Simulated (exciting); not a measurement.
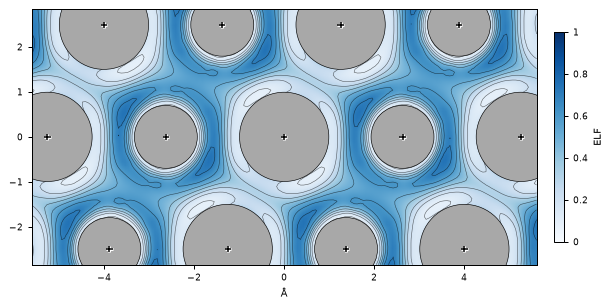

The electron localisation function on a plane through atoms (crosses mark nuclei in the plane; grey discs cover the cores).

Level of theory: Kohn-Sham DFT of a periodic cell, LDA, all-electron LAPW+lo, shipped species files (exciting sodium).

Candidates:
A. TiSi, a = 3.63 Å, b = 4.24 Å, c = 3.80 Å, α = 90.00°, β = 90.00°, γ = 90.00°. Space group Cmmm; a cell that goes back to a database of computed crystals (as listed there, or changed since), not necessarily the ambient phase.
B. MoSe, a = 3.50 Å, b = 3.50 Å, c = 3.50 Å, α = 90.00°, β = 90.00°, γ = 90.00°. Space group Pm-3m; a cell that goes back to a database of computed crystals (as listed there, or changed since), not necessarily the ambient phase; a generated structure, not necessarily the stable one.

Which candidate gave the map?

Answer. Candidate A: TiSi on the (111) plane of the conventional cell, which holds Ti and Si. Ti–Si (2.63 Å): the ELF peaks at about 0.70 in the valence shell of Si, 1.1 Å from its nucleus, and is about 0.40 at the midpoint. Ti–Ti (2.79 Å): the ELF is about 0.30 at the midpoint.

Timing: of two timed runs behind this (LDA single point; inputs of 2 atoms), the shorter needed 54 s of wall time and the longer 55 s, on one thread of Intel Xeon Platinum 8375C (Ice Lake) or Intel Xeon Platinum 8488C (Sapphire Rapids). Launch command: `OMP_NUM_THREADS=1 exciting_smp`. The hosts were shared, so the times are rough.
